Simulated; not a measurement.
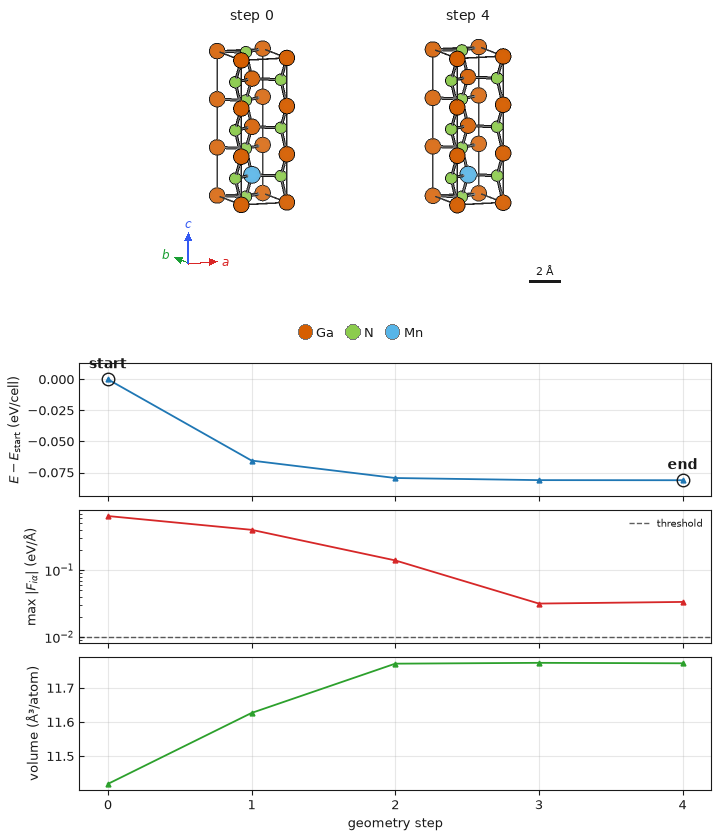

First and last geometry of a relaxation of solid MnGa$_{5}$N$_{6}$ (set up in Pmm2), with the history of the run. Style: ball-and-stick. Shown: the cell of the calculation, slightly off an axis.

Case: superlattice of 5 and 1 planes along [1 1 0].

The calculation used an electronic-structure code, DFT PBE, scalar-relativistic, plane waves, PAW.

Input
```yaml
crystal:
  lattice:
    - [-3.1845809851, 0.0, 0.0]
    - [0.0, 4.5036776196, 0.0]
    - [0.0, 0.0, -9.5537429552]
  atoms:
    - { symbol: Ga, position: [0.0, 0.0, 0.0] }
    - { symbol: "N", position: [0.0, 0.25, 0.8333333333] }
    - { symbol: Ga, position: [0.5, 0.5, 0.8333333333] }
    - { symbol: "N", position: [0.5, 0.75, 0.6666666667] }
    - { symbol: Ga, position: [0.0, 0.0, 0.6666666667] }
    - { symbol: "N", position: [1.0, 0.25, 0.5] }
    - { symbol: Ga, position: [0.5, 0.5, 0.5] }
    - { symbol: "N", position: [0.5, 0.75, 0.3333333333] }
    - { symbol: Ga, position: [0.0, 0.0, 0.3333333333] }
    - { symbol: "N", position: [0.0, 0.25, 0.1666666667] }
    - { symbol: Mn, position: [0.5, 0.5, 0.1666666667], spin: 1.092 }
    - { symbol: "N", position: [0.5, 0.75, 1.0] }
basis:
  ecutwfc: 420
kpoints:
  mp_grid: { grid: [12, 8, 4] }
hamiltonian:
  xc: pbe
scf:
  occupations: { method: gaussian, width: 0.1 }
output:
  forces: true
  stress: true
  eigenvalues: true
  populations: true
magnetization:
  spin_polarized: true
relax:
  adjacent_minimum: "off"
  f_tol: 0.01
  max_steps: 45
  cell: { stress_tol: 0.05 }
```

Launched with:
```bash
dft run input.yaml --threads 2 --pin off --max-ram 5120MiB --backend cpu --events-out ev --progress --plain --runs-dir out
```

Did the run converge, and what did it change?

Answer. The run was cut off at its time limit before it had confirmed the relaxation, so the last structure need not be the relaxed one. Over 4 geometry steps the energy falls by 81.2 meV per cell of the calculation. Largest force component: 0.64 eV/Å at the start, 0.034 eV/Å at the end. Pressure: 5.62 GPa at the start and 0.03 GPa at the end. Mn11 moves most relative to the cell: 0.042 Å along −b. Largest moves by element: Mn 0.042 Å, Ga 0.023 Å, N 0.011 Å. The volume changes by +3.1 %, with a 3.185 → 3.205 Å (+0.6 %), b 4.504 → 4.555 Å (+1.1 %), c 9.554 → 9.677 Å (+1.3 %). Among the contacts that change: Mn11–N12 1.950 → 2.009 Å, Ga1–N10 1.950 → 1.992 Å, Ga1–N2 1.950 → 1.969 Å, Ga1–N12 1.950 → 1.961 Å. The space group stays Pmm2 (No. 25). The run took 16 min on 2 threads of Intel(R) Xeon(R) Platinum 8259CL CPU @ 2.50GHz (Skylake/Cascade Lake), on a shared host, peak memory 1.7 GiB.
